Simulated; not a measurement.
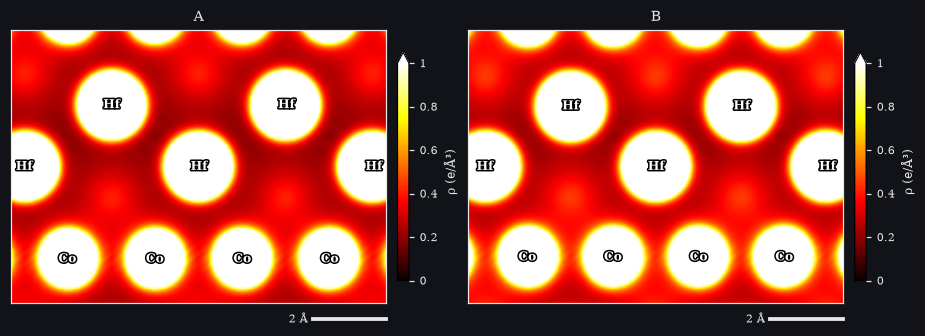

HfCo$_{2}$. The valence electron density of two cells that differ in size, on the (011̄) plane of each (indices in the axes of the calculation cell), at one length scale and on one colour scale; one has 12.2 and the other 12.9 Å³ an atom.

Space group Fd-3m.

Level of theory: DFT PBEsol, scalar-relativistic, plane waves, PAW.

The density is the valence pseudo-density of a PAW calculation; it isn't the true density close to the nuclei.

The larger cell:

```cif
data_structure
_symmetry_space_group_name_H-M 'P 1'
_symmetry_Int_Tables_number 1
_cell_length_a 4.7872
_cell_length_b 4.7872
_cell_length_c 4.7872
_cell_angle_alpha 60.000
_cell_angle_beta 60.000
_cell_angle_gamma 60.000
_cell_volume 77.58
loop_
_atom_site_label
_atom_site_type_symbol
_atom_site_fract_x
_atom_site_fract_y
_atom_site_fract_z
_atom_site_occupancy
Hf1 Hf 0.50000 0.50000 0.50000 1
Hf2 Hf 0.75000 0.75000 0.75000 1
Co1 Co 0.12500 0.12500 0.12500 1
Co2 Co 0.62500 0.12500 0.12500 1
Co3 Co 0.12500 0.12500 0.62500 1
Co4 Co 0.12500 0.62500 0.12500 1
```

The smaller cell: a = 4.689 Å, b = 4.689 Å, c = 4.689 Å, α = 60.00°, β = 60.00°, γ = 60.00°.

Which is the denser cell? Describe the effect of the change.

Panel B is the smaller cell, by 6 % in volume. From the larger cell to the smaller, the shortest Hf–Hf contact goes from 2.93 to 2.87 Å, and the density at its midpoint from 0.19 to 0.21 e/Å³; Hf–Co goes from 2.81 to 2.75 Å, and the density at its midpoint from 0.27 to 0.29 e/Å³; Co–Co goes from 2.39 to 2.34 Å, and the density at its midpoint from 0.38 to 0.42 e/Å³; the pressure goes from 0.0 to 15 GPa; the largest moment (Co) goes from 0.2 to 0.0 μB.

Time and hardware: two timed runs behind this (inputs of 6 atoms) took 2.8 min of wall time each, on one thread of Arm Neoverse V1. Of these: PBEsol single point, 2.8 min. Launch command: `dft run input.yaml --threads 1 --pin off --max-ram 2560MiB --backend cpu --events-out ev --progress --plain --runs-dir out`. The hosts were shared with other jobs. The program was a development build.
